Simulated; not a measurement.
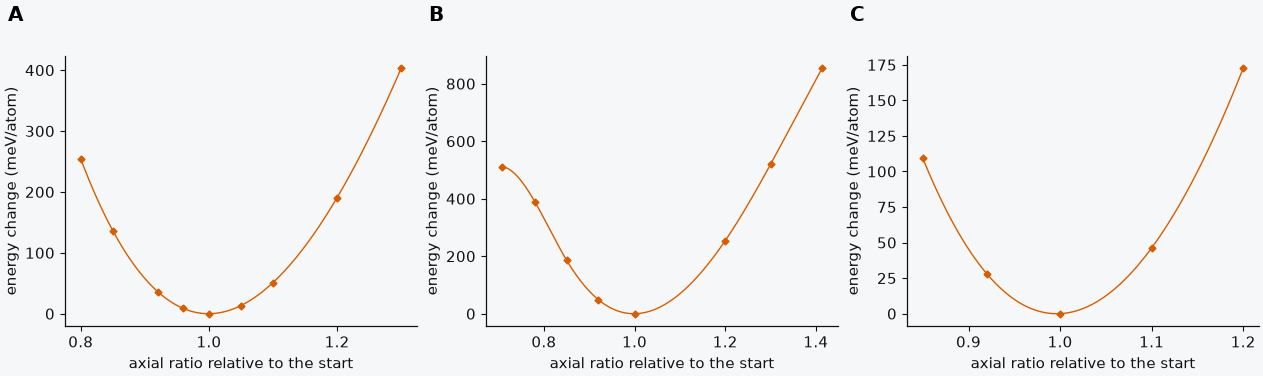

Each panel shows the energy change against relative axial ratio for one of these solids: Be₃N₂, P-3m1 (No. 164), 6.4 Å³/atom, path axial; Ru, Fm-3m (No. 225), 14.0 Å³/atom, path tetragonal; ZrPbO₃, Amm2 (No. 38), 14.4 Å³/atom, path axial.

How it was computed, with an electronic-structure code: deformation of a crystal at fixed volume, lengths along the axis scaled against those across it, fractional coordinates fixed, by plane-wave density functional theory with PAW datasets, free energies less that of the undisturbed cell, pressure positive in compression; scalar-relativistic. Level: PBEsol, no spin polarisation.

### Match the panels to the solids.

A is Be₃N₂ (energy change from 0 meV/atom to 403 meV/atom); B is Ru (energy change from 0 meV/atom to 854 meV/atom); C is ZrPbO₃ (energy change from 0 meV/atom to 173 meV/atom).

For Be₃N₂, limits of the calculation: reference crystal is not relaxed; the atomic fractions, and in a volume scan the shape, are frozen while scaling, which makes layered, chain and framework solids too stiff.

For Ru, limits of the calculation: reference crystal is not relaxed.

For ZrPbO₃, limits of the calculation: reference crystal is not relaxed; the atomic fractions, and in a volume scan the shape, are frozen while scaling, which makes layered, chain and framework solids too stiff.

Cost: 22 of the runs behind this (PBEsol single point) took 1.2 to 18 s of wall time each (median 11 s), on one thread (processor not recorded). The program was a development build.
